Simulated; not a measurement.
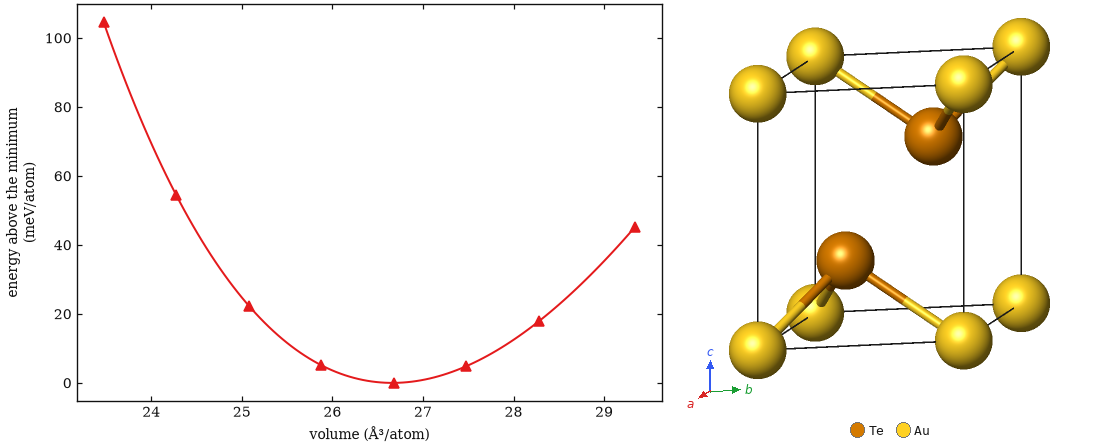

Plotted: energy above the minimum against volume for Te₂Au, space group P-3m1 (No. 164). The conventional cell is drawn beside the plot.

Starting cell:
```
Te Au
1.0
     4.22354    0.00000    0.00000
    -2.11177    3.65769    0.00000
     0.00000    0.00000    5.18030
Te Au
2 1
Direct
  0.66667 0.33333 0.28866
  0.33333 0.66667 0.71134
  0.00000 0.00000 0.00000
```

How it was computed, with an electronic-structure code: third-order Birch-Murnaghan fit to density functional energies at scaled volumes of the given relaxed cell, shape and atoms relaxed at each volume (as far as symmetry leaves them free); energies count from the fitted minimum; plane waves with PAW datasets, Γ-centred k mesh. Level: PBE, no spin polarisation.

wave cutoff 420 eV; k mesh 12×12×8; occupations Gaussian; smearing width 0.1 eV.

From this curve and the settings, what does the calculation give for the pressure at the same points?

The pressure falls from 12.02 GPa at volume 23.475 Å³/atom to −4.79 GPa at 29.343 Å³/atom, and changes sign near 26.7 Å³/atom.

| volume (Å³/atom) | pressure (GPa) |
| --- | --- |
| 23.475 | 12.02 |
| 24.275 | 8.12 |
| 25.075 | 4.88 |
| 25.876 | 2.20 |
| 26.676 | −0.01 |
| 27.476 | −1.82 |
| 28.276 | −3.30 |
| 29.343 | −4.79 |

Wall times with 3 atoms in the input, where recorded: PBE fixed-volume relaxation (7 runs), 60 to 79 s each; PBE cell relaxation, 72 s. They ran on one thread of Arm Neoverse V1. The times give a sense of scale, and aren't a controlled comparison. The hosts were shared, and the program was a development build.
